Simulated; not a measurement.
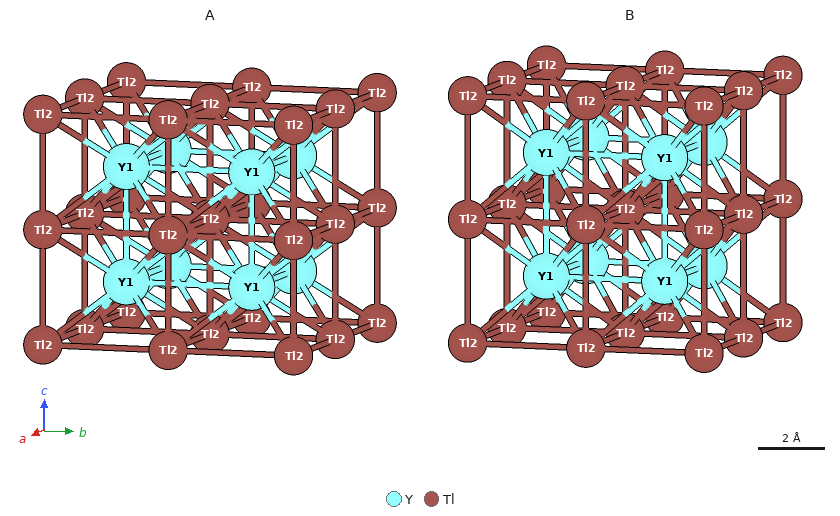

Two geometries of crystalline YTl (set up in Pm-3m): one is the relaxed structure, the other was perturbed away from it. The picture is a ball-and-stick view of the cell of the calculation, repeated 2 × 2 × 2 with one cell outlined, seen slightly off an axis.

Computed with DFT r2SCAN, scalar-relativistic, plane waves, PAW. Settings: plane-wave cutoff 500 eV; k-point mesh 14 × 14 × 14; occupations gaussian; smearing width 0.1 eV; no spin polarisation.

Which one is perturbed?

Structure A is the perturbed one. Biaxial strain in the a–b plane, +6.0 %, is applied. The c axis and the atoms are relaxed. The energy rises by 33.3 meV per atom. Pressure: 0.0 GPa before, −2.5 GPa after. The principal stresses (compression positive) are 0.0 GPa along c and −3.7 GPa across it. The volume changes by +4.8 %, with a = b 3.782 → 4.009 Å (+6.0 %), c 3.782 → 3.527 Å (−6.7 %). The atoms keep their places relative to the cell (all moves are under 0.005 Å). Near-neighbour distances before and after: Y–Y 3.782 → 3.527 to 4.009 Å, Tl–Tl 3.782 → 3.527 to 4.009 Å, Tl–Y 3.275 → 3.338 Å. The space group (tolerance 0.01 Å) goes from Pm-3m (No. 221) to P4/mmm (No. 123).

Wall-clock times with 2 atoms in the input, where recorded: r2SCAN single point, 5.3 s; r2SCAN cell relaxation, 49 s. They ran on one thread of AMD EPYC 9R45 (Zen 5). The times give a sense of scale, and aren't a controlled comparison. The hosts were shared with other jobs. The program was a development build.
